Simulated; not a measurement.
**MnO2: single-point calculation (part 2 of 2)**

The same run, continued: MnO2 (P4₂/mnm, 6 atoms in the cell); DFT PBE+U, spin-orbit coupling, plane waves, PAW, Ueff = 1 eV on Mn atom 1 d; Ueff = 1 eV on Mn atom 2 d; cutoff 420 eV, 4×4×7 k-mesh, Gaussian smearing of 0.05 eV. The structure derives from an entry of the Crystallography Open Database. It belongs to a series of runs on one base structure; here: from atoms, default search.

Geometry of the input (Å; fractional positions):
```
4.3960  0.0000  0.0000
0.0000  4.3960  0.0000
0.0000  0.0000  2.8710
Mn 0.0000  0.0000  0.0000
Mn 0.5000  0.5000  0.5000
O  0.3020  0.3020  0.0000
O  0.1980  0.8020  0.5000
O  0.6980  0.6980  0.0000
O  0.8020  0.1980  0.5000
```

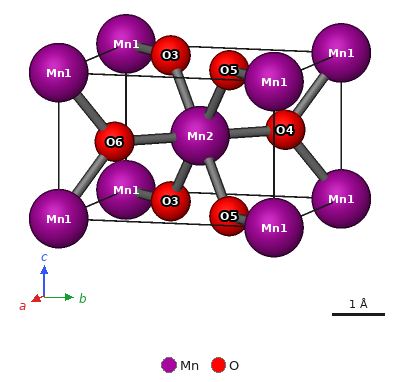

Figure 1. The structure (ball-and-stick view of the cell of the calculation, seen slightly off an axis; atoms are numbered from 1 in the order of the input). An atom can appear more than once, as a periodic image.

## Log, continued
```
SCF iter   1: F=—  HF=-10068.102374 eV  |F-HF|=—  |Δ(HF+E_count)|=         —  Δρ=3.02e-1  dr2=4.99e1  dr2_m=1.11e0  ethr=3.10e-3  |M|=4.10e0 ∫|m|=4.47e0 μB  |m|>n=0.0e0 m-floor=0.0e0 τ_xc=1.2e-14 mc-row=0.0e0  β_m=0.30  ⟨swp⟩=7.4  Hψ=8071  notcnv=0
preconditioner: auto → Kerker (q_TF=auto, 2.716 Å⁻¹)  [metal: Δε(μ)=0.021 eV  Ē_g=7.707 eV  σ=0.050 eV  W_gap=0.24  n_scr=18 (ndim 8)  ℏωp=30.7 eV  f_vac=0.000  D(μ)=8.27/eV (n_scr^D=136)]
spin=Noncollinear: Kerker preconditioning applied to the charge; magnetization (m_x, m_y, m_z) channels mix plain (no charge-response kernel on spin).
SCF iter   2: F=—  HF=-10066.708905 eV  |F-HF|=—  |Δ(HF+E_count)|=    1.39e0  Δρ=1.68e-1  dr2=1.15e1  dr2_m=6.35e-1  ethr=3.10e-3  |M|=6.00e0 ∫|m|=6.24e0 μB  |m|>n=0.0e0 m-floor=0.0e0 τ_xc=1.5e-3 mc-row=0.0e0  β_m=1.00  ⟨swp⟩=4.0  Hψ=4462  notcnv=0  defer=57
preconditioner: auto → Resta (q_TF=auto, 2.716 Å⁻¹)  ε∞=11.6  [insulator: Δε(μ)=0.110 eV  Ē_g=9.445 eV  σ=0.050 eV  W_gap=0.87  n_scr=18 (ndim 8)  ℏωp=30.7 eV  f_vac=0.000  D(μ)=0.18/eV (n_scr^D=0)  ε∞_Penn≈11.6]
spin=Noncollinear: Resta preconditioning applied to the charge; magnetization (m_x, m_y, m_z) channels mix plain (no charge-response kernel on spin).
SCF iter   3: F=—  HF=-10065.734509 eV  |F-HF|=—  |Δ(HF+E_count)|=   9.74e-1  Δρ=8.30e-2  dr2=2.53e0  dr2_m=1.33e-2  ethr=3.10e-3  |M|=6.00e0 ∫|m|=6.33e0 μB  |m|>n=0.0e0 m-floor=0.0e0 τ_xc=2.4e-3 mc-row=0.0e0  β_m=1.00  ⟨swp⟩=3.0  Hψ=3824  notcnv=0  defer=148
SCF iter   4: F=—  HF=-10066.318097 eV  |F-HF|=—  |Δ(HF+E_count)|=   5.84e-1  Δρ=8.15e-2  dr2=3.27e0  dr2_m=4.27e-2  ethr=3.10e-3  |M|=6.04e0 ∫|m|=6.33e0 μB  |m|>n=0.0e0 m-floor=0.0e0 τ_xc=3.1e-3 mc-row=0.0e0  β_m=0.30  ⟨swp⟩=3.1  Hψ=3891  notcnv=0  defer=153
SCF iter   5: F=—  HF=-10066.138103 eV  |F-HF|=—  |Δ(HF+E_count)|=   1.80e-1  Δρ=2.48e-2  dr2=2.72e-1  dr2_m=8.73e-4  ethr=3.10e-3  |M|=5.99e0 ∫|m|=6.30e0 μB  |m|>n=0.0e0 m-floor=0.0e0 τ_xc=3.6e-3 mc-row=0.0e0  β_m=0.30  ⟨swp⟩=3.0  Hψ=2836  notcnv=0  defer=145
SCF iter   6: F=—  HF=-10066.213135 eV  |F-HF|=—  |Δ(HF+E_count)|=   7.50e-2  Δρ=1.45e-2  dr2=9.74e-2  dr2_m=1.04e-3  ethr=5.03e-4  |M|=6.00e0 ∫|m|=6.29e0 μB  |m|>n=0.0e0 m-floor=0.0e0 τ_xc=4.2e-3 mc-row=0.0e0  β_m=0.30  ⟨swp⟩=2.4  Hψ=2397  notcnv=0  defer=144
Mixer restart at iter 6: flushing history
spin-set hold released at iteration 6 (site moments contracting): the magnetisation degrees of freedom join the quasi-Newton model from the next iteration; the mixer history was flushed
SCF iter   7: F=—  HF=-10066.250830 eV  |F-HF|=—  |Δ(HF+E_count)|=   3.77e-2  Δρ=4.27e-3  dr2=4.69e-3  dr2_m=1.77e-3  ethr=1.80e-4  |M|=6.00e0 ∫|m|=6.28e0 μB  |m|>n=0.0e0 m-floor=0.0e0 τ_xc=4.7e-3 mc-row=0.0e0  β_m=0.39  ⟨swp⟩=2.4  Hψ=2697  notcnv=0  defer=146
SCF iter   8: F=—  HF=-10066.284115 eV  |F-HF|=—  |Δ(HF+E_count)|=   3.33e-2  Δρ=3.49e-3  dr2=5.38e-3  dr2_m=1.10e-3  ethr=8.68e-6  |M|=6.00e0 ∫|m|=6.26e0 μB  |m|>n=0.0e0 m-floor=0.0e0 τ_xc=5.2e-3 mc-row=0.0e0  β_m=0.61  ⟨swp⟩=2.1  Hψ=3554  notcnv=0  defer=149
SCF iter   9: F=—  HF=-10066.305010 eV  |F-HF|=—  |Δ(HF+E_count)|=   2.09e-2  Δρ=1.71e-3  dr2=5.30e-4  dr2_m=7.43e-4  ethr=8.68e-6  |M|=6.00e0 ∫|m|=6.23e0 μB  |m|>n=0.0e0 m-floor=0.0e0 τ_xc=6.3e-3 mc-row=0.0e0  β_m=0.80  ⟨swp⟩=2.3  Hψ=3423  notcnv=0  defer=149
SCF iter  10: F=—  HF=-10066.305829 eV  |F-HF|=—  |Δ(HF+E_count)|=   8.19e-4  Δρ=3.68e-4  dr2=5.44e-5  dr2_m=1.42e-5  ethr=9.81e-7  |M|=6.00e0 ∫|m|=6.21e0 μB  |m|>n=0.0e0 m-floor=0.0e0 τ_xc=7.0e-3 mc-row=0.0e0  β_m=0.80  ⟨swp⟩=2.0  Hψ=2818  notcnv=0  defer=149
SCF iter  11: F=—  HF=-10066.305838 eV  |F-HF|=—  |Δ(HF+E_count)|=   9.31e-6  Δρ=3.37e-4  dr2=4.58e-5  dr2_m=5.85e-7  ethr=1.01e-7  |M|=6.00e0 ∫|m|=6.21e0 μB  |m|>n=0.0e0 m-floor=0.0e0 τ_xc=7.2e-3 mc-row=0.0e0  β_m=0.90  ⟨swp⟩=2.2  Hψ=3197  notcnv=0  defer=149
SCF iter  12: F=—  HF=-10066.305839 eV  |F-HF|=—  |Δ(HF+E_count)|=   2.26e-7  Δρ=2.23e-4  dr2=2.76e-5  dr2_m=2.54e-7  ethr=8.48e-8  |M|=6.00e0 ∫|m|=6.21e0 μB  |m|>n=0.0e0 m-floor=0.0e0 τ_xc=7.3e-3 mc-row=0.0e0  β_m=0.68  ⟨swp⟩=2.0  Hψ=2501  notcnv=0  defer=149
SCF iter  13: F=—  HF=-10066.305835 eV  |F-HF|=—  |Δ(HF+E_count)|=   3.38e-6  Δρ=3.87e-5  dr2=9.78e-7  dr2_m=8.00e-8  ethr=5.11e-8  |M|=6.00e0 ∫|m|=6.21e0 μB  |m|>n=0.0e0 m-floor=0.0e0 τ_xc=7.3e-3 mc-row=0.0e0  β_m=0.78  ⟨swp⟩=2.0  Hψ=2413  notcnv=0  defer=149
SCF iter  14: F=—  HF=-10066.305836 eV  |F-HF|=—  |Δ(HF+E_count)|=   2.84e-7  Δρ=2.51e-5  dr2=3.48e-7  dr2_m=3.18e-8  ethr=1.81e-9  |M|=6.00e0 ∫|m|=6.21e0 μB  |m|>n=0.0e0 m-floor=0.0e0 τ_xc=7.3e-3 mc-row=0.0e0  β_m=0.89  ⟨swp⟩=2.0  Hψ=2559  notcnv=0  defer=149
SCF iter  15: F=—  HF=-10066.305836 eV  |F-HF|=—  |Δ(HF+E_count)|=   1.12e-7  Δρ=1.58e-5  dr2=1.13e-7  dr2_m=7.89e-9  ethr=6.44e-10  |M|=6.00e0 ∫|m|=6.21e0 μB  |m|>n=0.0e0 m-floor=0.0e0 τ_xc=7.4e-3 mc-row=0.0e0  β_m=0.77  ⟨swp⟩=2.0  Hψ=2662  notcnv=0  defer=149
SCF iter  16: F=-10066.305836 eV  HF=-10066.305836 eV  |F-HF|=1.22e-8  |Δ(HF+E_count)|=  2.40e-10  Δρ=6.88e-6  dr2=2.27e-8  dr2_m=2.78e-9  ethr=1.85e-10  |M|=6.00e0 ∫|m|=6.21e0 μB  |m|>n=0.0e0 m-floor=0.0e0 τ_xc=7.4e-3 mc-row=0.0e0  ⟨swp⟩=14.1  Hψ=12288  notcnv=0
SCF 1 converged in 16 iterations: F = -10066.305836 eV  dr2 = 2.27e-8
  greatest PAW one-centre occupation: 1.000 electrons in one spin orbital (limit 2), on the Mn atom at site 1 (counted from 0), in its partial waves of l = 0
SCF converged after 16 iterations
Magnetization: |M| = 5.9954 μB,  M = (+4.2394, +4.2394, -0.0000) μB
Absolute magnetization: 6.2344 μB (∫|m|, with the PAW one-centre terms)
  site 0: m = (+1.7193, +1.7193, +0.0000) μB, |m| = 2.4315 μB  (R = 0.77 Å)
  site 1: m = (+1.7194, +1.7194, +0.0000) μB, |m| = 2.4316 μB  (R = 0.77 Å)
  site 2: m = (+0.0511, +0.0511, +0.0000) μB, |m| = 0.0723 μB  (R = 0.77 Å)
  site 3: m = (+0.0511, +0.0511, +0.0000) μB, |m| = 0.0723 μB  (R = 0.77 Å)
  site 4: m = (+0.0511, +0.0511, -0.0000) μB, |m| = 0.0723 μB  (R = 0.77 Å)
  site 5: m = (+0.0511, +0.0511, +0.0000) μB, |m| = 0.0723 μB  (R = 0.77 Å)
Free energy (F): -10066.305836 eV
Harris-Foulkes:  -10066.305836 eV  (|F-HF|=1.22e-8)
Internal energy: -10066.305490 eV  (E = F + TS)
E sigma→0 (E₀):  -10066.305663 eV
Entropy (-TS):   -0.000346 eV (-0.058 meV/atom)
Fermi energy:    10.770319 eV
--- Per-component energies (eV) ---
  E_band       = -585.647811
  E_kinetic    = 1299.897387
  E_local      = -5443.224062  (includes V_loc(G=0)·N_el)
  E_nonlocal   = 665.477259
  E_hartree    = 2139.373563
  E_xc         = -521.334869
  E_vxc        = -666.247030  (∫ρ·V_xc dr)
  E_hubbard    = 1.383073  (on-site DFT+U / exact-exchange correction)
  E_vhub       = -2.285539  (the Hubbard potential's part of the band-sum identity)
  E_paw        = -3221.231544  (= ΣΔE_a)
  E_vpaw       = -718.029970  (= ΣTr[D̂ρ^β])
  E_aug_tail   = 0.009838  (compensation charges beyond the density's cutoff)
  E_ewald      = -4986.656134
  E_smearing   = -0.000346  (= −TS)
  E_closure    = -0.000000  (closes the sum)
  Σ components = -10066.305836   (vs F -10066.305836, Δ=0.00e0)
--- Hubbard shell moments (per corrected site; Tr N, ν in electrons; μ in μ_B) ---
  shell 0: Tr N=5.0517  μ_S=(+1.9523, +1.9523, +0.0000)  μ_L=(-0.0119, -0.0119, -0.0000)  μ=(+1.9404, +1.9404, -0.0000)  ν=0.0314 along (+0.707, +0.707, +0.000)
  shell 1: Tr N=5.0517  μ_S=(+1.9523, +1.9523, +0.0000)  μ_L=(-0.0135, -0.0135, +0.0000)  μ=(+1.9388, +1.9388, +0.0000)  ν=0.0306 along (+0.707, +0.707, -0.000)
--- Forces (eV/Å), atoms counted from 1 ---
  atom   1  Mn    -0.00000000     0.00000000     0.00000000
  atom   2  Mn    -0.00000000     0.00000000     0.00000000
  atom   3  O      0.33564713     0.33564713     0.00000000
  atom   4  O     -0.33543169     0.33543169    -0.00000000
  atom   5  O     -0.33564713    -0.33564713     0.00000000
  atom   6  O      0.33543169    -0.33543169     0.00000000
  max |Σ_I F_I| component: 1.11e-16 eV/Å
--- Stress (GPa, compression-positive) ---
        6.903975       0.000187      -0.000000
        0.000187       6.903975       0.000000
        0.000000       0.000000       5.076000
  P = ⅓ Tr σ = 6.2946 GPa (62.946 kbar)
--- Band table (eV; the first three rows and the last of 28) ---
  k-point 0: bands = ["-71.1726", "-71.1698", "-68.0210", "-68.0175", "-40.4068", "-40.3800", "-39.9820", "-39.9253", "-39.4554", "-39.4189", "-37.0990", "-37.0713", "-36.6845", "-36.6230", "-36.3886", "-36.3493", "-9.0573", "-8.8722", "-7.1668", "-6.9621", "-6.8139", "-6.8138", "-6.6522", "-6.6522", "2.7489", "3.4337", "3.4526", "3.9222", "4.4313", "5.0788", "5.0791", "5.1662", "5.9229", "5.9232", "6.8776", "6.8776", "7.1086", "7.1087", "7.4504", "7.5179", "7.6085", "7.6593", "7.8213", "7.8266", "8.0331", "9.3410", "9.3430", "9.7707", "9.7707", "10.0133", "10.0134", "10.3287", "10.4810", "10.6978", "10.7709", "11.3783", "11.6057", "11.7783", "11.7870", "11.8955", "12.9038", "13.5752", "13.5758", "13.8809", "14.4995", "14.9799"]
  k-point 1: bands = ["-71.1708", "-71.1683", "-68.0190", "-68.0160", "-40.4152", "-40.3905", "-39.9790", "-39.9247", "-39.4630", "-39.4277", "-37.1087", "-37.0840", "-36.6801", "-36.6223", "-36.3969", "-36.3593", "-8.8597", "-8.6758", "-7.1136", "-6.9128", "-6.8450", "-6.8447", "-6.6790", "-6.6790", "3.0349", "3.6337", "3.7002", "4.1486", "4.5746", "4.8960", "4.8962", "5.4114", "5.6872", "5.6873", "6.5758", "6.9006", "7.1708", "7.1773", "7.2017", "7.5189", "7.5192", "7.5746", "7.5747", "7.6674", "8.2233", "8.4814", "9.1715", "9.4402", "9.4414", "9.9885", "9.9890", "10.0978", "10.3975", "10.5460", "11.1415", "11.7138", "11.8056", "11.8250", "12.1834", "12.1862", "13.1892", "13.1952", "13.2424", "13.7644", "14.2064", "14.6763"]
  k-point 2: bands = ["-71.1667", "-71.1650", "-68.0144", "-68.0123", "-40.4349", "-40.4148", "-39.9721", "-39.9236", "-39.4789", "-39.4465", "-37.1320", "-37.1144", "-36.6698", "-36.6210", "-36.4134", "-36.3803", "-8.3378", "-8.1569", "-7.0552", "-6.9170", "-6.9163", "-6.8629", "-6.7414", "-6.7412", "3.7539", "4.1057", "4.3267", "4.7571", "4.7579", "4.7967", "4.8779", "5.4465", "5.5891", "5.5891", "5.8570", "6.1226", "6.2067", "6.8442", "6.8448", "7.0533", "7.5098", "7.7732", "7.7734", "7.8492", "7.8496", "8.1878", "8.5800", "8.5807", "8.9005", "9.6547", "9.7886", "10.1569", "10.3062", "10.3065", "11.6877", "11.8976", "11.9332", "12.3943", "12.7107", "12.7125", "12.8121", "12.8141", "13.3922", "13.4457", "13.7490", "14.2494"]
  k-point 27: bands = ["-71.1630", "-71.1629", "-68.0100", "-68.0099", "-40.4513", "-40.4353", "-39.9667", "-39.9231", "-39.4904", "-39.4610", "-37.1516", "-37.1409", "-36.6614", "-36.6207", "-36.4243", "-36.3963", "-7.2819", "-7.2819", "-7.1194", "-7.1174", "-7.1030", "-7.1008", "-6.9342", "-6.9341", "4.0150", "4.0167", "4.0916", "4.0937", "4.4256", "4.4260", "4.8872", "4.8872", "5.3803", "5.3803", "6.1644", "6.1645", "6.3330", "6.3335", "6.9361", "6.9399", "6.9741", "6.9781", "8.2695", "8.2717", "8.5864", "8.5884", "9.0406", "9.0407", "9.5236", "9.5240", "9.9067", "9.9085", "9.9257", "9.9270", "12.4007", "12.4035", "12.4444", "12.4564", "12.6408", "12.6545", "12.6806", "12.6827", "13.0008", "13.0027", "14.1027", "14.1031"]
Occupation matrices written to [file]
--- Löwdin populations: 6 sites ---
  site symbol       q [e]
     0     Mn     13.5986
     1     Mn     13.5986
     2      O      6.6515
     3      O      6.6515
     4      O      6.6515
     5      O      6.6515
  spilling = 0.003648 (of n_electrons = 54.000000)
--- Occupation matrices: 2 shells (run DFT+U table (all-electron-ortho-atomic); ε = 7.36e-3) ---
  Mn0 d_3D: site group D2h (mmm)
  Mn0 d_3D spinor Tr n = 5.0517  λ = 0.108 0.177 0.196 0.320 0.344 0.468 0.482 0.980 0.984 0.994  [z2 0.73 E1/2g(1.00) | xz 0.50 E1/2g(1.00) | x2-y2 1.00 E1/2g(1.00) | xy 0.73 E1/2g(1.00) | xz 0.50 E1/2g(1.00) | xz 0.50 E1/2g(1.00) | xy 0.74 E1/2g(1.00) | 2× z2 0.37 E1/2g(1.00) | x2-y2 1.00 E1/2g(1.00)]
  Mn1 d_3D: site group D2h (mmm)
  Mn1 d_3D spinor Tr n = 5.0517  λ = 0.108 0.177 0.196 0.320 0.344 0.468 0.482 0.980 0.984 0.994  [z2 0.73 E1/2g(1.00) | xz 0.50 E1/2g(1.00) | x2-y2 1.00 E1/2g(1.00) | xy 0.73 E1/2g(1.00) | xz 0.50 E1/2g(1.00) | xz 0.50 E1/2g(1.00) | xy 0.74 E1/2g(1.00) | 2× z2 0.37 E1/2g(1.00) | x2-y2 1.00 E1/2g(1.00)]
  Tr n, λ and their labels are of the run-group-symmetrised matrices; stabiliser: 8 of 32 elements of G0×{1,Θ} (closed), max defect 2.1e-15 at τ = 1.6e-3
```

## Results in brief

| quantity | value |
| --- | --- |
| outcome | converged |
| space group (tolerance 0.01 Å) | P4₂/mnm (136) |
| electrons treated | 54 |
| free energy | −10066.3058 eV |
| Fermi energy | 10.770 eV |
| gap on the k-point mesh | 0.03 eV |
| net moment of the cell | 6.00 μB |
| integrated absolute moment | 6.23 μB |
| pressure | 6.29 GPa |
| largest force (length of the vector) | 0.475 eV/Å |
| hardware | 8 threads of Arm Neoverse V2, 24 GiB of memory available, shared host |
| wall time | 10 s (CPU time 75 s) |
| peak memory | 1.1 GiB |

## Notes

The program warns: the SCF threshold is looser than advised for the printed stress. The cell is under a pressure of 6.3 GPa at this level, so it is not at its volume of zero pressure.
